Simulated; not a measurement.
**Single-point calculation of NiGe (part 1 of 2)**

The run: single-point calculation of NiGe (slab, 16 atoms in the cell). Method and program: DFT PBEsol, scalar-relativistic, plane waves, PAW, spin-polarised.

The structure derives from an entry of the Crystallography Open Database. It belongs to a series of runs on one base structure; here: spin: collinear. Figures and captions count atoms from 1; the log counts them from 0 in places.

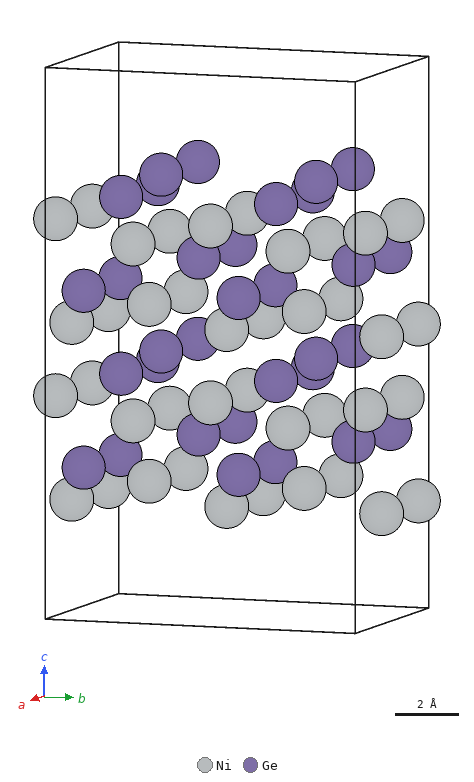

**Figure 1.** The structure (spheres-only view of the 2 × 2 repeat of the cell, with the vacuum cut short, seen slightly off an axis). An atom can appear more than once, as a periodic image.

### Summary

```tsv
quantity	value
outcome	converged
electrons treated	256
free energy	−80468.4609 eV
work function, top face	4.65 eV
work function, bottom face	4.19 eV
Fermi energy	4.539 eV
gap on the k-point mesh	none (metallic)
net moment of the cell	0.00 μB
integrated absolute moment	0.00 μB
work function (upper face)	4.65 eV
largest force (length of the vector)	1.650 eV/Å
hardware	4 threads of Intel Xeon (Granite Rapids), 32 GiB of memory available, shared host
wall time	1.9 min (CPU time 7.4 min)
peak memory	3.4 GiB
```

### Notes

Warnings of the run: starting moments were lost or changed; the exchange-correlation potential is rough where the density is thin.

### The input
```yaml
crystal:
  lattice:
    - [3.440016757, 0.0, 0.0]
    - [0.0, 5.3107948293, 0.0]
    - [0.0, 0.0, 25.901865288]
  atoms:
    - { symbol: Ni, position: [0.25, 0.992986533, 0.2895544362], spin: 1.0 }
    - { symbol: Ni, position: [0.25, 0.492986533, 0.316643857], spin: 1.0 }
    - { symbol: Ge, position: [0.75, 0.1883574517, 0.3389067196] }
    - { symbol: Ge, position: [0.25, 0.8116425483, 0.3780800712] }
    - { symbol: Ni, position: [0.75, 0.507013467, 0.4003429337] }
    - { symbol: Ni, position: [0.75, 0.007013467, 0.4274323546] }
    - { symbol: Ge, position: [0.25, 0.3116425483, 0.4496952171] }
    - { symbol: Ge, position: [0.75, 0.6883574517, 0.4888685687] }
    - { symbol: Ni, position: [0.25, 0.992986533, 0.5111314313] }
    - { symbol: Ni, position: [0.25, 0.492986533, 0.5382208521] }
    - { symbol: Ge, position: [0.75, 0.1883574517, 0.5604837147] }
    - { symbol: Ge, position: [0.25, 0.8116425483, 0.5996570663] }
    - { symbol: Ni, position: [0.75, 0.507013467, 0.6219199288] }
    - { symbol: Ni, position: [0.75, 0.007013467, 0.6490093497] }
    - { symbol: Ge, position: [0.25, 0.3116425483, 0.6712722122], spin: 1.0 }
    - { symbol: Ge, position: [0.75, 0.6883574517, 0.7104455638], spin: 1.0 }
basis:
  ecutwfc: 420
kpoints:
  mp_grid: { grid: [10, 7, 1] }
hamiltonian:
  xc: pbesol
scf:
  occupations: { method: gaussian, width: 0.1 }
output:
  forces: true
  stress: true
  eigenvalues: true
  populations: true
  write_density: true
  write_potential: true
  elf: true
  volumetric_format: npy
magnetization:
  spin_polarized: true
efield:
  axis: 3
  dipole_correction: true
  ramp_width: 0.04
```

Launch command:
```bash
dft run input.yaml --threads 4 --pin off --max-ram 10240MiB --backend cpu --events-out ev --progress --plain --runs-dir out
```

### The program's output
```
Engine: dft, x86_64-unknown-linux-gnu
Pseudopotentials: kind: paw
Pseudopotential: Ni, paw, valence charge 18, recommended cutoff 420 eV (normal), Ni.paw
Pseudopotential: Ge, paw, valence charge 14, recommended cutoff 420 eV (normal), Ge.paw
Functional definition: PBEsol
  exchange = pbesol_x
  correlation = pbesol_c
Crystal: 16 atoms, lattice volume = 473.207 Å³
Basis set: ecut = 420 eV, 9273 PW (Γ), exchange–correlation on 48×72×360 points (8 copies of the dense FFT grid, shifted against one another)
Bands: 156, of which v1, the nominal top of the filled ones, is band 128 counted from 1 (127 counted from 0)
Symmetry: 2 space group operations
k-points: 24 of 70 (time reversal used)
Non-local potential: Ni, projectors of the file, l = 0: 3, l = 1: 2, l = 2: 3, l = 3: 1
Non-local potential: Ge, projectors of the file, l = 0: 2, l = 1: 2, l = 2: 3, l = 3: 1
PAW form: soft (Blöchl's): semilocal exchange-correlation on the pseudo side does not see the compensation charge
PAW frozen core: Ni, regenerated for the run's functional, and the local potential with it (the file was generated under x = pbe(κ = 0.804, μ = 0.2195149727645171), c = pbe(β = 0.06672455060314922))
PAW frozen core: Ge, regenerated for the run's functional, and the local potential with it (the file was generated under x = pbe(κ = 0.804, μ = 0.2195149727645171), c = pbe(β = 0.06672455060314922))
PAW one-centre angular grid: Ni, 590 points (default); XC on 64 Gauss nodes
PAW one-centre angular grid: Ge, 590 points (default); XC on 64 Gauss nodes
Initial density: superposition of atomic densities (neutral atoms: chi_scale 0, normalization atom)
Starting moments: Σ|m| = 4 μB on 4 of 16 sites
Initial wavefunctions: pseudopotential atomic-orbital guess
Functional: x = pbesol(κ = 0.804, μ = 0.12345679012345678), c = pbesol(β = 0.046)
SCF iter   1: F=—  HF=-80454.862097 eV  |F-HF|=—  |Δ(HF+E_count)|=         —  Δρ=3.11e-2 (↑2.25e-2 ↓3.11e-2)  dr2=1.62e1  dr2_m=2.08e0  M=0.927 μB ∫|m|=1.116 μB  β_m=0.39  ethr=3.10e-3  p=-0.000 e·Å  D=-1.25e-7 V/Å  ΔV_dip=0.00 eV  dr2_dipole=1.28e0  V_vac-E_F(+/−)=6.58/6.58 eV  ⟨swp⟩=7.8  Hψ=30795  notcnv=0  defer=356
Mixer restart at iter 1: flushing history
efield: sawtooth ramp at fractional position 0.9800 (placed from the atoms, in the widest stretch of the axis that holds none; the zero of the levels goes with the place), width 0.0400; the density the first Hamiltonian is built on has a dipole p = -0.000 e·Å; the dipole correction subtracts the counter field D = -1.25e-7 V/Å, which shifts the + side's vacuum level by +0.00 eV against the − side's; the planar-averaged density in the ramp window peaks in size at 4.1e-6 e/Å³
preconditioner: auto → LDOS  [metal: Δε(μ)=0.003 eV  Ē_g=16.013 eV  σ=0.100 eV  W_gap=0.02  n_scr=126 (ndim 8)  ℏωp=23.7 eV  f_vac=0.492  D(μ)=10.14/eV (n_scr^D=56)]
spin=Collinear: LDOS preconditioning applied to the charge; magnetization (m = ρ↑ − ρ↓) channel mixes plain (no charge-response kernel on spin).
SCF iter   2: F=—  HF=-80459.440171 eV  |F-HF|=—  |Δ(HF+E_count)|=    4.58e0  Δρ=1.97e-2 (↑1.71e-2 ↓1.97e-2)  dr2=6.24e0  dr2_m=1.10e0  M=0.662 μB ∫|m|=0.816 μB  β_m=0.56  ethr=3.10e-3  p=-0.001 e·Å  D=-4.98e-4 V/Å  ΔV_dip=0.01 eV  dr2_dipole=6.44e-1  V_vac-E_F(+/−)=5.86/5.84 eV  ⟨swp⟩=2.0  Hψ=9521  notcnv=0  defer=919
density mixer auto → msr1: a metal under ldos (density of states about μ 1.18 of a free-electron gas's, 126 screened modes)
SCF iter   3: F=—  HF=-80467.923946 eV  |F-HF|=—  |Δ(HF+E_count)|=    8.48e0  Δρ=1.18e-2 (↑8.06e-3 ↓1.18e-2)  dr2=9.07e-1  dr2_m=1.04e-1  M=0.148 μB ∫|m|=0.223 μB  β_m=0.51  ethr=2.44e-3  p=-0.004 e·Å  D=-1.36e-3 V/Å  ΔV_dip=0.04 eV  dr2_dipole=9.28e-3  V_vac-E_F(+/−)=4.75/4.71 eV  ⟨swp⟩=3.0  Hψ=10742  notcnv=0  defer=919
SCF iter   4: F=—  HF=-80468.249507 eV  |F-HF|=—  |Δ(HF+E_count)|=   3.26e-1  Δρ=4.03e-3 (↑3.24e-3 ↓4.03e-3)  dr2=1.41e-1  dr2_m=1.71e-2  M=0.066 μB ∫|m|=0.126 μB  β_m=0.71  ethr=3.54e-4  p=-0.018 e·Å  D=-6.86e-3 V/Å  ΔV_dip=0.18 eV  dr2_dipole=4.90e-3  V_vac-E_F(+/−)=4.62/4.44 eV  ⟨swp⟩=3.8  Hψ=16218  notcnv=0  defer=932
SCF iter   5: F=—  HF=-80468.471811 eV  |F-HF|=—  |Δ(HF+E_count)|=   2.22e-1  Δρ=2.45e-3 (↑2.45e-3 ↓1.85e-3)  dr2=5.76e-2  dr2_m=1.56e-3  M=0.019 μB ∫|m|=0.047 μB  β_m=0.60  ethr=5.50e-5  p=-0.035 e·Å  D=-1.32e-2 V/Å  ΔV_dip=0.34 eV  dr2_dipole=2.78e-3  V_vac-E_F(+/−)=4.66/4.32 eV  ⟨swp⟩=2.2  Hψ=13579  notcnv=0  defer=932
SCF iter   6: F=—  HF=-80468.460849 eV  |F-HF|=—  |Δ(HF+E_count)|=   1.10e-2  Δρ=7.63e-4 (↑4.90e-4 ↓7.63e-4)  dr2=8.83e-3  dr2_m=4.35e-4  M=0.009 μB ∫|m|=0.026 μB  β_m=0.61  ethr=2.25e-5  p=-0.037 e·Å  D=-1.42e-2 V/Å  ΔV_dip=0.37 eV  dr2_dipole=2.05e-3  V_vac-E_F(+/−)=4.66/4.29 eV  ⟨swp⟩=2.0  Hψ=13865  notcnv=0  defer=937
SCF iter   7: F=—  HF=-80468.460847 eV  |F-HF|=—  |Δ(HF+E_count)|=   1.95e-6  Δρ=3.92e-4 (↑3.92e-4 ↓3.14e-4)  dr2=1.96e-3  dr2_m=4.06e-5  M=0.002 μB ∫|m|=0.012 μB  β_m=0.56  ethr=3.45e-6  p=-0.043 e·Å  D=-1.63e-2 V/Å  ΔV_dip=0.42 eV  dr2_dipole=3.90e-4  V_vac-E_F(+/−)=4.65/4.23 eV  ⟨swp⟩=2.6  Hψ=11242  notcnv=0  defer=932
SCF iter   8: F=—  HF=-80468.460808 eV  |F-HF|=—  |Δ(HF+E_count)|=   3.91e-5  Δρ=1.37e-4 (↑1.37e-4 ↓1.14e-4)  dr2=2.70e-4  dr2_m=1.17e-5  M=0.001 μB ∫|m|=0.006 μB  β_m=0.54  ethr=7.66e-7  p=-0.044 e·Å  D=-1.70e-2 V/Å  ΔV_dip=0.44 eV  dr2_dipole=8.95e-5  V_vac-E_F(+/−)=4.65/4.21 eV  ⟨swp⟩=2.5  Hψ=12433  notcnv=0  defer=932
SCF iter   9: F=—  HF=-80468.460860 eV  |F-HF|=—  |Δ(HF+E_count)|=   5.29e-5  Δρ=8.55e-5 (↑8.55e-5 ↓7.44e-5)  dr2=8.72e-5  dr2_m=3.43e-6  M=0.000 μB ∫|m|=0.002 μB  β_m=0.58  ethr=1.05e-7  p=-0.046 e·Å  D=-1.74e-2 V/Å  ΔV_dip=0.45 eV  dr2_dipole=7.07e-6  V_vac-E_F(+/−)=4.65/4.20 eV  ⟨swp⟩=2.1  Hψ=10391  notcnv=0  defer=932
SCF iter  10: F=—  HF=-80468.460893 eV  |F-HF|=—  |Δ(HF+E_count)|=   3.25e-5  Δρ=3.94e-5 (↑3.87e-5 ↓3.94e-5)  dr2=1.98e-5  dr2_m=1.60e-6  M=0.000 μB ∫|m|=0.001 μB  β_m=0.68  ethr=3.41e-8  p=-0.046 e·Å  D=-1.76e-2 V/Å  ΔV_dip=0.46 eV  dr2_dipole=3.04e-6  V_vac-E_F(+/−)=4.65/4.19 eV  ⟨swp⟩=2.0  Hψ=9828  notcnv=0  defer=932
SCF iter  11: F=—  HF=-80468.460899 eV  |F-HF|=—  |Δ(HF+E_count)|=   6.60e-6  Δρ=1.84e-5 (↑1.84e-5 ↓1.60e-5)  dr2=3.75e-6  dr2_m=9.43e-8  M=0.000 μB ∫|m|=0.000 μB  β_m=0.62  ethr=7.72e-9  p=-0.047 e·Å  D=-1.78e-2 V/Å  ΔV_dip=0.46 eV  dr2_dipole=1.44e-7  V_vac-E_F(+/−)=4.65/4.19 eV  ⟨swp⟩=2.0  Hψ=9943  notcnv=0  defer=932
SCF iter  12: F=—  HF=-80468.460900 eV  |F-HF|=—  |Δ(HF+E_count)|=   3.18e-7  Δρ=1.21e-5 (↑1.21e-5 ↓1.20e-5)  dr2=1.67e-6  dr2_m=1.21e-8  M=0.000 μB ∫|m|=0.000 μB  β_m=0.51  ethr=1.46e-9  p=-0.047 e·Å  D=-1.78e-2 V/Å  ΔV_dip=0.46 eV  dr2_dipole=1.96e-9  V_vac-E_F(+/−)=4.65/4.19 eV  ⟨swp⟩=2.5  Hψ=13743  notcnv=0  defer=932
SCF iter  13: F=—  HF=-80468.460900 eV  |F-HF|=—  |Δ(HF+E_count)|=   9.22e-8  Δρ=2.34e-6 (↑2.11e-6 ↓2.34e-6)  dr2=5.99e-8  dr2_m=5.01e-9  M=0.000 μB ∫|m|=0.000 μB  β_m=0.59  ethr=6.54e-10  p=-0.047 e·Å  D=-1.78e-2 V/Å  ΔV_dip=0.46 eV  dr2_dipole=4.03e-13  V_vac-E_F(+/−)=4.65/4.19 eV  ⟨swp⟩=2.0  Hψ=9739  notcnv=0  defer=932
SCF iter  14: F=—  HF=-80468.460900 eV  |F-HF|=—  |Δ(HF+E_count)|=   2.46e-7  Δρ=2.09e-6 (↑1.85e-6 ↓2.09e-6)  dr2=4.56e-8  dr2_m=1.10e-9  M=0.000 μB ∫|m|=0.000 μB  β_m=0.59  ethr=2.34e-11  p=-0.047 e·Å  D=-1.78e-2 V/Å  ΔV_dip=0.46 eV  dr2_dipole=1.04e-10  V_vac-E_F(+/−)=4.65/4.19 eV  ⟨swp⟩=3.0  Hψ=13970  notcnv=0  defer=932
SCF iter  15: F=—  HF=-80468.460900 eV  |F-HF|=—  |Δ(HF+E_count)|=   4.37e-8  Δρ=6.93e-7 (↑5.38e-7 ↓6.93e-7)  dr2=3.70e-9  dr2_m=6.20e-10  M=0.000 μB ∫|m|=0.000 μB  β_m=0.78  ethr=1.78e-11  p=-0.047 e·Å  D=-1.78e-2 V/Å  ΔV_dip=0.46 eV  dr2_dipole=2.65e-10  V_vac-E_F(+/−)=4.65/4.19 eV  ⟨swp⟩=2.0  Hψ=9607  notcnv=0  defer=932
SCF iter  16: F=-80468.460900 eV  HF=-80468.460900 eV  |F-HF|=3.99e-9  |Δ(HF+E_count)|=   4.13e-9  Δρ=6.54e-7 (↑6.10e-7 ↓6.54e-7)  dr2=5.52e-9  dr2_m=5.21e-11  M=-0.000 μB ∫|m|=0.000 μB  ethr=1.44e-12  p=-0.047 e·Å  D=-1.78e-2 V/Å  ΔV_dip=0.46 eV  dr2_dipole=2.90e-10  V_vac-E_F(+/−)=4.65/4.19 eV  ⟨swp⟩=16.5  Hψ=61677  notcnv=0
SCF 1 converged in 16 iterations: F = -80468.460900 eV  dr2 = 5.52e-9
  greatest PAW one-centre occupation: 1.002 electrons in one spin orbital (limit 2), on the Ni atom at site 0 (counted from 0), in its partial waves of l = 1
```

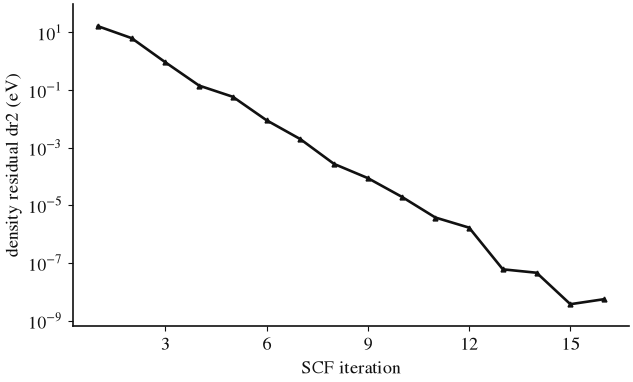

**Figure 2.** Convergence of the self-consistent field: density residual dr2 against the SCF iteration. The residual falls almost steadily, with no more than small rises.

```
WARN: the starting moments were not kept: the SCF closed with an absolute magnetisation of 1.7e-5 μB, where they sum to 4 μB in size (4 sites). That is at most 0.1 of that sum. Measured as dr2_m measures the in/out step, that magnetisation stands 1.1e-10 eV from none, at or under the dr2_threshold of 1.0e-7 eV: it is no larger than a step whose dr2_m would equal this threshold. The system may hold no moment; this SCF shows only that its start led to no more than that. To try another start: raise the starting moments (crystal.atoms[].spin, magnetization.per_species, magnetization.initial_magnetization, or on a non-collinear deck that types none of these the spinor_matrix: blocks that start its atoms; where the total moment is fixed, keep their sum and leave initial_magnetization as it is; typed ones take the place of any that the run laid by itself, positive ones on a crystal's lanthanoids without a Hubbard term where scf.initial_density.shell_occupations: [] is typed) or, if the notice of its spin-set hold's release reads "site moments contracting" or "site moments show no strong build", lengthen the hold (scf.mixing.spin_hold: { on: { confirm: 4 } }). Each may lead to a state that holds a moment. A second SCF, from the converged charge density, with the starting moments and any scf.initial_density.shell_occupations laid on it anew, would have followed, and was not run: the deck does not ask for one (magnetization.retry_lost_moments is false, the default). To let it run, set magnetization.retry_lost_moments: true and run the deck again, where that key's refused combinations let it; where memory then withholds it, that run's warning says so.
WARN: The output density's exchange-correlation potential varies sharply where the density is thin. Do not read a vacuum level from v_tot or v_xc, or from such a field of the output density. On a cell that repeats whose density bears no net charge and no dipole along the vacuum's axis use v_es (v_loc + v_h of the components); under efield.dipole_correction with no amplitude use v_es + v_field, which holds any external_charges[].barrier, or the levels of the report's work_function block, which leave it out; under a non-zero efield.amplitude the vacuum is tilted and has no level; on a cell that repeats and bears such a dipole with no correction it is tilted too, and efield.dipole_correction with no amplitude gives each side of its ramp a level where efield: is served; in a cell that repeats whose density bears a net charge (total_charge, or a fill off its count) it is curved and has none; of a slab under crystal.periodic whose density bears no net charge use v_es, which has a level on each side, short of where the two are joined; of another it falls or rises all the way out and has none; of a slab beside external_charges read slab_vacuum_level instead, which it has where they leave it neutral. The grid or the basis barely resolves most such structure, and the values can differ between equally converged runs; as a rule a tighter scf.convergence.dr2_threshold does not remove it. Where the density itself ripples (under the LDA too) a higher basis.ecutwfc lessens it. The files hold the spikes' plane waves up to the density's cutoff. Files: v_tot_of_output_density and the like, and their columns of v_z.tsv (output.write_potential); v_xc_of_output_density and the like, and their columns of v_comp_z.tsv (output.write_potential_components). Measured: with its Gaussian average of σ = 0.25 Å subtracted twice, the exchange-correlation potential is over 0.1 eV at 79 of the grid points where the equally averaged density (valence and model cores) is under 1e-3 e/Å³, and 0.270 eV at the most among them, at an averaged density of 1.7e-8 e/Å³. See output.write_potential in the manual, Limitations
SCF converged after 16 iterations
Magnetization: -0.0000 μB (128.0000 up, 128.0000 down)
Absolute magnetization: 0.0000 μB (∫|ρ↑−ρ↓|, with the PAW one-centre terms)
Spin contamination: 0.0000 ħ² per cell (⟨S²⟩ above its minimum at these occupations)
Per-site moments (μB) at R_I (Å): [(1.8300305946493067e-6, 0.9821557190993258), (-5.71693202537494e-6, 0.9582270665204944), (1.9651382667211692e-7, 0.9582270657885694), (9.3969587479552e-8, 0.9582270665204944), (2.1826203034262123e-7, 0.9582270657885694), (3.5328668228853414e-7, 0.95822706578857), (2.9215619684616765e-8, 0.9582270665204942), (-2.1990155023107684e-8, 0.95822706578857), (-2.2733140023551447e-8, 0.9582270665204942), (-3.7919515202087e-8, 0.9582270665204938), (-6.843731897599796e-8, 0.95822706578857), (-1.8852884276163786e-8, 0.9582270665204938), (-8.507077180045188e-7, 0.95822706578857), (-1.8612136598556436e-8, 0.95822706578857), (1.4189510782590888e-7, 0.9821557190993251), (-2.1158178749103725e-7, 0.95822706578857)]
Free energy (F): -80468.460900 eV
Harris-Foulkes:  -80468.460900 eV  (|F-HF|=3.99e-9)
Internal energy: -80468.418870 eV  (E = F + TS)
E sigma→0 (E₀):  -80468.439885 eV
Entropy (-TS):   -0.042030 eV (-2.627 meV/atom)
Fermi energy:    4.538638 eV
Dipole field:    D = -0.017864 V/Å  (p = -0.046717 e·Å, saw-weighted, corrected)
Work function:   Φ+ = 4.6507 eV   Φ− = 4.1880 eV
Levels:          The Fermi level and band energies are counted from a zero that moves with the ramp; work functions are not
--- Per-component energies (eV) ---
  E_band       = -5880.650010
  E_kinetic    = 3176.314425
  E_local      = -479501.922323  (includes V_loc(G=0)·N_el)
  E_nonlocal   = 8481.488381
  E_hartree    = 235052.097015
  E_xc         = -1277.023911
  E_vxc        = -1394.265161  (∫ρ·V_xc dr)
  E_paw        = -28620.706946  (= ΣΔE_a)
  E_vpaw       = -6745.711614  (= ΣTr[D̂ρ^β])
  E_aug_tail   = 0.006611  (compensation charges beyond the density's cutoff)
  E_efield     = 0.000417  (sawtooth field / dipole correction)
  E_vefield    = -0.767121  (∫n·V_field dr)
  E_ewald      = 182212.405659
  E_core_change = 8.921801  (= ΣΔE_core)
  E_smearing   = -0.042030  (= −TS)
  E_closure    = -0.000000  (closes the sum)
  Σ components = -80468.460900   (vs F -80468.460900, Δ=0.00e0)
--- Forces (eV/Å), atoms counted from 1 ---
  atom   1  Ni     0.00000000     0.03589346     1.64995490
  atom   2  Ni     0.00000000    -0.15385141     0.58405013
  atom   3  Ge     0.00000000     0.10995341    -1.24624950
  atom   4  Ge     0.00000000    -0.24488715    -0.73997080
  atom   5  Ni     0.00000000     0.12994931    -0.00501285
  atom   6  Ni     0.00000000     0.03247598    -0.27702814
  atom   7  Ge     0.00000000     0.05372642     0.09701428
  atom   8  Ge     0.00000000    -0.01267024     0.01661400
  atom   9  Ni     0.00000000    -0.02361642    -0.05623059
  atom  10  Ni     0.00000000    -0.00970102    -0.04042587
  atom  11  Ge     0.00000000     0.12264321    -0.03563852
  atom  12  Ge     0.00000000    -0.08936254     0.22351962
  atom  13  Ni     0.00000000     0.15406505    -0.32091941
  atom  14  Ni     0.00000000     0.22243940    -0.07044048
  atom  15  Ge     0.00000000     0.07664155     0.28057185
  atom  16  Ge     0.00000000    -0.40371335    -0.05981113
  max |Σ_I F_I| component: 1.43e-5 eV/Å
```
